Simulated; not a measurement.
A series of calculations on SrTl

### Relaxation

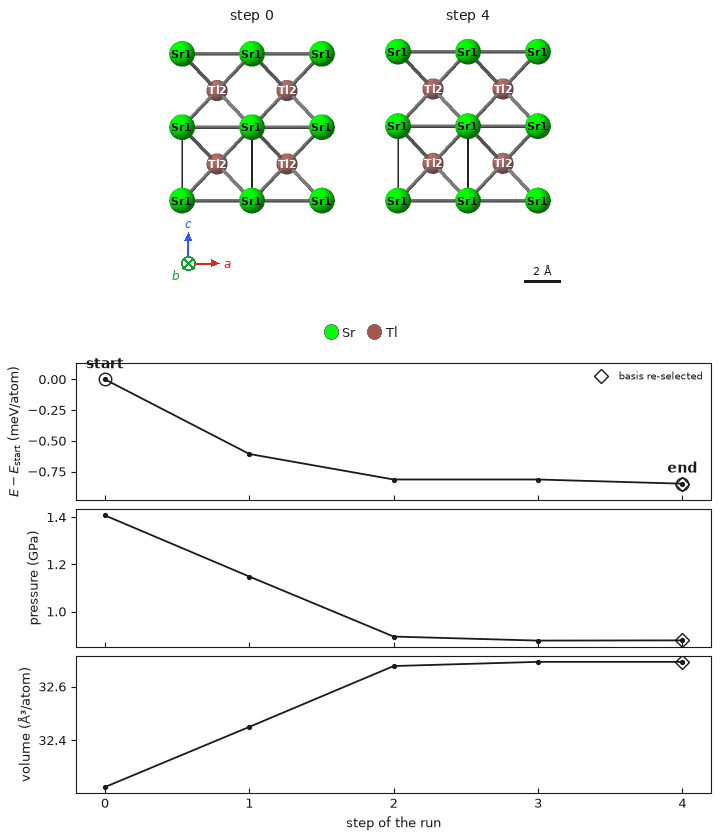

First and last geometry of a relaxation of solid SrTl (set up in P4/mmm), with the history of the run. The picture is a ball-and-stick view of the cell of the calculation, repeated 2 × 1 × 2 with one cell outlined, seen along the b axis.

Case: biaxial strain in the a-b plane of -3.0 %; c and atoms relaxed.

Method: DFT r2SCAN, scalar-relativistic, plane waves, PAW. Settings: plane-wave cutoff 500 eV; k-point mesh 10 × 10 × 10; occupations gaussian; smearing width 0.1 eV; no spin polarisation; cell relaxed at fixed a, b, gamma; force threshold 0.008 eV/Å; at most 40 steps.

Read the history and describe the run.

Answer. It converged. The atoms keep their places relative to the cell (all moves are under 0.005 Å). The drawn cell changes as follows: a = b unchanged at 3.945 Å, c 4.141 → 4.201 Å (+1.4 %); the volume changes by +1.4 %. Near-neighbour distances that change, for instance: Sr1–Tl2 3.474 → 3.492 Å. The space group stays P4/mmm (No. 123). Over 3 accepted moves (4 points after the start) the energy falls by 0.8 meV per atom. All forces vanish by symmetry, so only the cell relaxes. Pressure: 1.41 GPa at the start and 0.88 GPa at the end. The SCF was repeated once at an unchanged geometry on a basis and grid sized afresh for the cell, which shifted the energy by less than 0.05 meV per atom at most.

```tsv
step	E − E(0), meV/atom	pressure, GPa	volume, Å³/atom	note
0	0.00	1.41	32.226	
1	-0.61	1.15	32.450	
2	-0.81	0.89	32.677	
3	-0.81	0.88	32.692	
4	-0.85	0.88	32.692	same geometry, new basis
```

### Relaxation

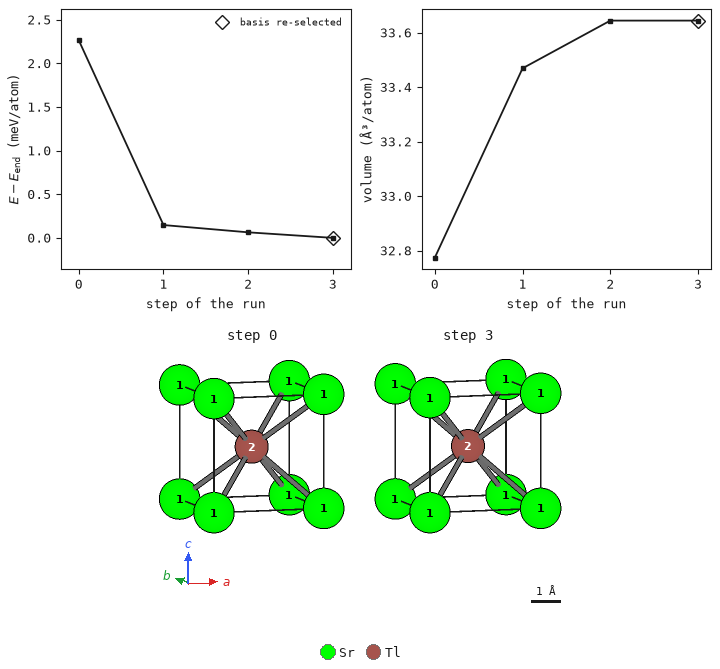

First and last geometry of a relaxation of crystalline SrTl (set up in Pm-3m), with the history of the run. A ball-and-stick model of the cell of the calculation, seen slightly off an axis.

Computed with an electronic-structure code, DFT r2SCAN, scalar-relativistic, plane waves, PAW. (plane-wave cutoff 500 eV; k-point mesh 10 × 10 × 10; occupations gaussian; smearing width 0.1 eV; no spin polarisation; cell and atoms relaxed; force threshold 0.005 eV/Å; at most 80 steps)

Q: Read the history and describe the run.

A: It converged. The atoms keep their places relative to the cell (all moves are under 0.005 Å). Cell: a = b = c 4.032 → 4.067 Å (+0.9 %). Volume +2.7 %. Some distances before and after: Sr1–Tl2 3.492 → 3.522 Å. The space group stays Pm-3m (No. 221). The energy falls by 2.3 meV per atom in 2 accepted moves (3 points after the start). All forces vanish by symmetry, so only the cell relaxes. Pressure: 0.84 GPa at the start and 0.01 GPa at the end. At 1 point the geometry stayed and the basis and grid were re-selected for the new cell (energy shift of 0.1 meV per atom at most each time).

### A change

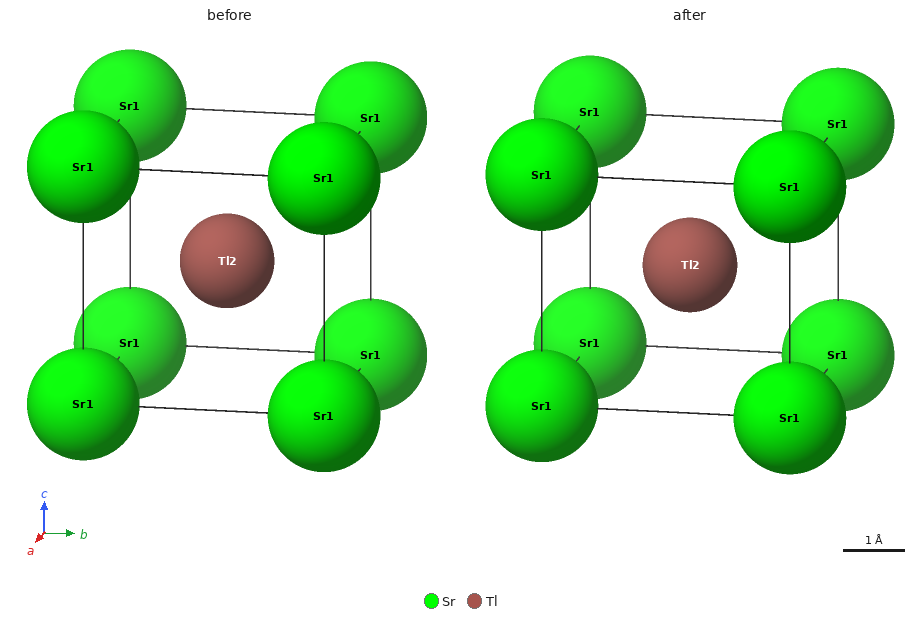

Left: crystalline SrTl (set up in Pm-3m). Right: the same structure after one change, at the same scale. The picture is a spheres-only view of the cell of the calculation, seen slightly off an axis.

These are results of DFT r2SCAN, scalar-relativistic, plane waves, PAW, not measurements. Set-up: plane-wave cutoff 500 eV; k-point mesh 10 × 10 × 10; occupations gaussian; smearing width 0.1 eV; no spin polarisation.

**What was changed?**

Biaxial strain in the a–b plane, +3.0 %, is applied. The c axis and the atoms are relaxed.

**What does the change do?**

It costs 10.4 meV per atom. Pressure: 0.0 GPa before, −0.9 GPa after. The principal stresses (compression positive) are 0.0 GPa along c and −1.4 GPa across it. Cell: a = b 4.067 → 4.189 Å (+3.0 %), c 4.067 → 3.964 Å (−2.5 %). Volume +3.4 %. No atom moves by more than 0.005 Å relative to the cell. Near-neighbour distances before and after: Sr–Sr 4.067 → 3.964 to 4.189 Å, Sr–Tl 3.522 → 3.564 Å. The space group (tolerance 0.01 Å) goes from Pm-3m (No. 221) to P4/mmm (No. 123).

### Series

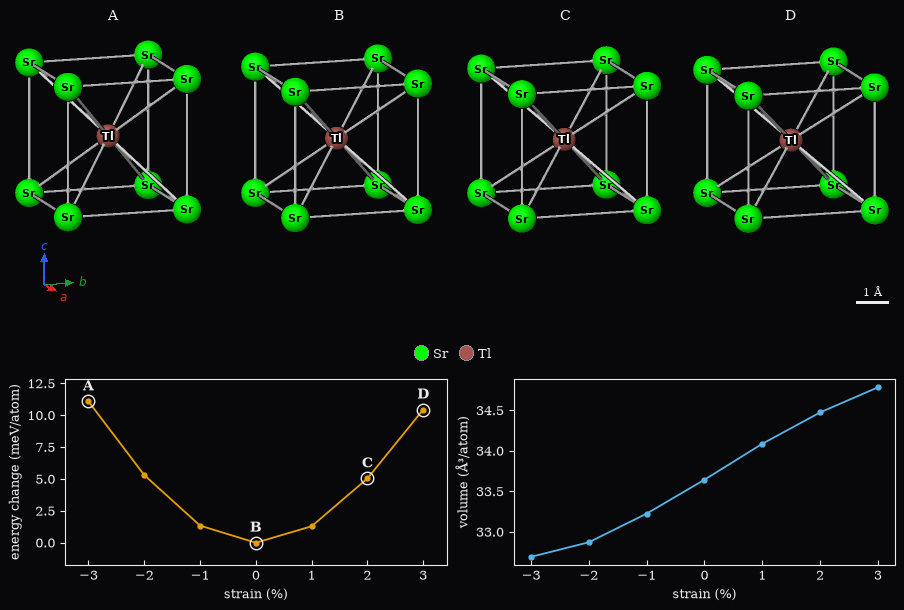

Members of a series of calculations on a crystal of SrTl (set up in Pm-3m), marked on the first curve. A ball-and-stick model of the cell of the calculation, seen slightly off an axis.

Level of theory: DFT r2SCAN, scalar-relativistic, plane waves, PAW. Settings: plane-wave cutoff 500 eV; k-point mesh 10 × 10 × 10; occupations gaussian; smearing width 0.1 eV; no spin polarisation.

Question: Which kind of strain is it, and how does the structure respond?

Answer: Biaxial strain in the a–b plane, c and atoms relaxed. A (strain −3.0 %): energy change 11.1 meV/atom, volume 32.69 Å³ per atom. B (strain 0.0 %): energy change 0.0 meV/atom, volume 33.64 Å³ per atom. C (strain 2.0 %): energy change 5.0 meV/atom, volume 34.47 Å³ per atom. D (strain 3.0 %): energy change 10.4 meV/atom, volume 34.78 Å³ per atom. The rest compares A with D. The volume changes by +6.4 %, with a = b 3.945 → 4.189 Å (+6.2 %), c 4.201 → 3.964 Å (−5.6 %). Some distances before and after: Sr–Sr 3.945 → 4.189 Å, Sr–Sr 4.201 → 3.964 Å, Sr–Tl 3.492 → 3.564 Å.

Wall times with 2 atoms in the input, where recorded: r2SCAN single point, 9.5 s; r2SCAN cell relaxation (7 runs), 37 to 79 s each. They ran on one thread of AMD EPYC 7R43 (Zen 3), where recorded. Launch command of the longest: `dft run input.yaml --threads 1 --pin off --max-ram 1331MiB --backend cpu --events-out ev --progress --plain --runs-dir out`. This isn't a like-for-like benchmark. Some hosts were shared with other jobs. The program was a development build.
